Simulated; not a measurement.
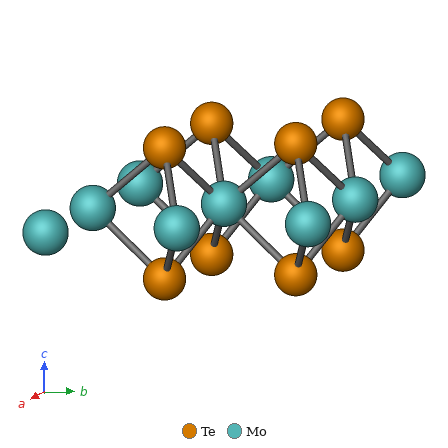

System: Te₂Mo, space group P-6m2 (No. 187). The picture shows the slab (repeated in the plane, vacuum cut away).

The given structure:
```
CELL_PARAMETERS angstrom
3.56023 0.00000 0.00000
-1.78012 3.08325 0.00000
0.00000 0.00000 17.52406
ATOMIC_POSITIONS crystal
Te 0.33333 0.66667 0.89786
Te 0.33333 0.66667 0.10214
Mo 0.00000 0.00000 0.00000
```

Calculation: biaxial strain in the xy plane and strain along z of a crystal, fractional coordinates fixed, by plane-wave density functional theory with PAW datasets, free energies less that of the undisturbed cell. Level: LDA, no spin polarisation.

- wave cutoff: 420 eV
- k mesh: 12×12×2
- occupations: Gaussian
- smearing width: 0.05 eV
- k shift: (0, 0, 0) (mesh steps)
- start: as given

What does the calculation give for the map of the energy change over strain zz and strain xx = yy? The grid: strain zz −0.08, −0.04, 0, 0.04, 0.08 ; strain xx = yy −0.08, −0.04, 0, 0.04, 0.08.

At the origin a neighbouring grid point lies 14 meV/atom lower, so the given structure isn't at the minimum of this landscape. The energy change is least, −14 meV/atom, at strain zz of 0 and strain xx = yy of −0.04, and largest, 478 meV/atom, at strain zz of 0.08 and strain xx = yy of 0.08. Near the origin the softest direction lies along strain zz, turned by about 27° so that strain xx = yy takes the opposite sign; the curvature across the valley is 3.8 times that along it.

Energy change (meV/atom); rows strain xx = yy, columns strain zz:
```csv
,-0.08,-0.04,0,0.04,0.08
-0.08,380,204,104,67,81
-0.04,143,32,-14,-6,45
0,64,4,0,41,120
0.04,102,81,108,174,272
0.08,226,233,283,367,478
```

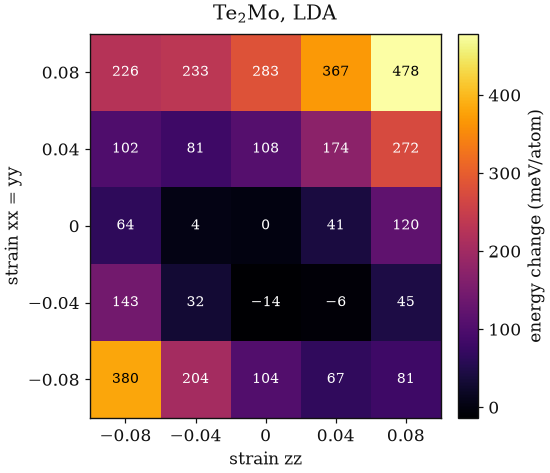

Caveats: gap closes along the scan on a mesh chosen for the insulator; reference crystal is not relaxed.

Timing: 25 of the runs behind this (LDA single point; inputs of 3 atoms) needed 13 to 35 s of wall time each (median 17 s), on one thread of AMD EPYC 7R43 (Zen 3). Launch command: `dft run input.yaml --threads 1 --pin off --max-ram 2560MiB --backend cpu --events-out ev --progress --plain --runs-dir out`. The hosts were shared, and the program was a development build.
